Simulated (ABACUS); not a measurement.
## CoTe: 7 runs along one coordinate

System: CoTe (P6₃/mmc, 4 atoms in the cell).
Method: Kohn-Sham DFT of a periodic cell, PBE, PseudoDojo NC SR 0.4.1 PBE standard, spin-polarised (ABACUS 3.10.1).

The 7 runs differ only in the geometry, by an even scaling of the cell at fixed fractional positions. The structure derives from an entry of the Crystallography Open Database.

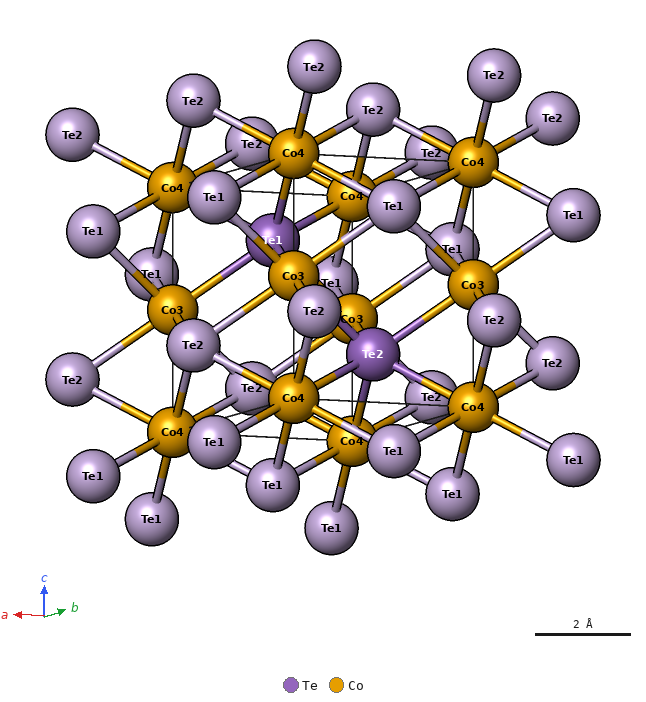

Figure 1. The structure of run 4 (ball-and-stick view of the cell of the calculation, seen at an oblique angle; neighbours outside the cell are drawn fainter; atoms are numbered from 1 in the order of the input).

**Input of run 4**
```
INPUT_PARAMETERS
suffix              CoTe
calculation         scf
basis_type          pw
pseudo_dir          ./
symmetry            1
dft_functional      pbe
ecutwfc             97
pseudo_rcut         10
nspin               2
nbands              42
ks_solver           dav
smearing_method     fd
smearing_sigma      0.00367493
scf_thr             1e-08
scf_nmax            100
mixing_type         broyden
mixing_beta         0.4
cal_force           1
cal_stress          1
kpar                4
```

**File STRU of run 4**
```
ATOMIC_SPECIES
Te 127.6000 Te.upf
Co 58.9332 Co.upf

LATTICE_CONSTANT
1.8897261246

LATTICE_VECTORS
3.8860000000 0.0000000000 0.0000000000
-1.9430000000 3.3653747191 0.0000000000
0.0000000000 0.0000000000 5.3600000000

ATOMIC_POSITIONS
Direct

Te
0.0
2
0.6666666667 0.3333333333 0.7500000000 1 1 1 mag 0
0.3333333333 0.6666666667 0.2500000000 1 1 1 mag 0

Co
0.0
2
0.0000000000 0.0000000000 0.5000000000 1 1 1 mag 2
0.0000000000 0.0000000000 0.0000000000 1 1 1 mag 2
```

**File KPT of run 4**
```
K_POINTS
0
Gamma
8 8 5 0 0 0
```

Command:
```bash
OMP_NUM_THREADS=1 mpirun -np 4 abacus > log
```

Run 5 differs from it as follows:
```diff
-3.8860000000 0.0000000000 0.0000000000
--1.9430000000 3.3653747191 0.0000000000
-0.0000000000 0.0000000000 5.3600000000
+3.9117358494 0.0000000000 0.0000000000
+-1.9558679247 3.3876626184 0.0000000000
+0.0000000000 0.0000000000 5.3954977232
```

**Results, with one run withheld**

| run | volume per atom (Å³) | free energy per atom, from the lowest run given (meV) | pressure (GPa) |
| --- | --- | --- | --- |
| 1 | 16.473 | 32.23 | 9.40 |
| 2 | 16.823 | 15.16 | 6.21 |
| 3 | 17.174 | 4.66 | 3.38 |
| 4 | 17.524 | 0.00 | 0.87 |
| 5 | 17.875 | ? | ? |
| 6 | 18.225 | 5.65 | −3.36 |
| 7 | 18.576 | 14.88 | −5.12 |

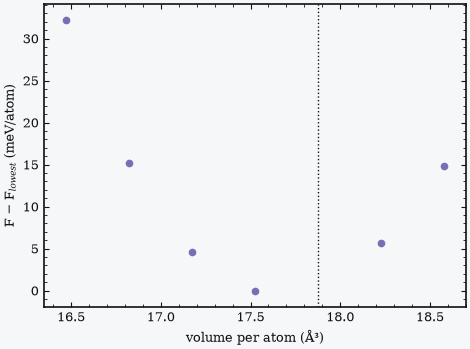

Figure 2. Free energy per atom of the runs given; the dotted line marks run 5.

Fit the runs given and predict run 5.

A cubic polynomial in V^(−2/3) (the Birch–Murnaghan form), fitted to the 6 runs given, misses them by at most 0.01 meV per atom. With x = V^(−2/3) − 0.14870 Å⁻², it reads F = 0.62764 + 1622.6 x + 6.5776e+05 x² + 2.2199e+06 x³ (meV per atom). At run 5 it gives 0.53 meV per atom, and the run itself gives 0.52. The slope of the fit gives a pressure −dF/dV of −1.34 GPa there, and the run prints −1.38 GPa. The fit has its minimum at 17.660 Å³ per atom, where V d²F/dV² gives 114 GPa. Cell shape and fractional positions are held, so this is the stiffness under even scaling; the relaxed bulk modulus wasn't computed.

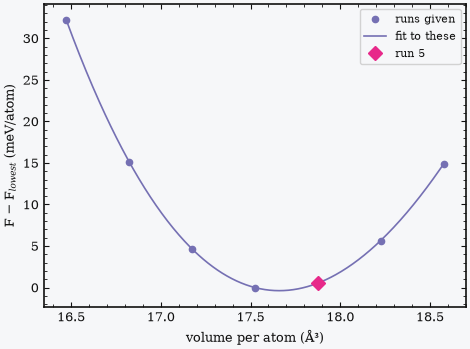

Figure 3. The fit and the withheld run.

**Some lines of the output (run 5)**
```
[...]
 E_Fermi        1.1581626344         15.7576110380
 E_Fermi        1.1581696303         15.7577062228
 E_Fermi        1.1581778429         15.7578179607
 E_Fermi        1.1581870482         15.7579432048
 E_Fermi        1.1581874539         15.7579487250
 E_Fermi        1.1581982976         15.7580962619
 E_Fermi        1.1582008269         15.7581306743
 E_Fermi        1.1582068512         15.7582126385
 E_KS(sigma->0) -1031.5818027603     -14035.3904706517
 E_Fermi        1.1582075362         15.7582219584
 final etot is -14035.408884 eV
 EFERMI = 15.758221958 eV
 TOTAL-PRESSURE: -13.778621 KBAR
 !FINAL_ETOT_IS -14035.4088842407600168 eV
```

Time and hardware: 7 timed runs behind this (PBE equation of state; inputs of 4 atoms) took 60 s to 1.7 min of wall time each (median 67 s), on 4 MPI ranks of Intel Xeon 6975P-C (Granite Rapids). The hosts were shared with other jobs.
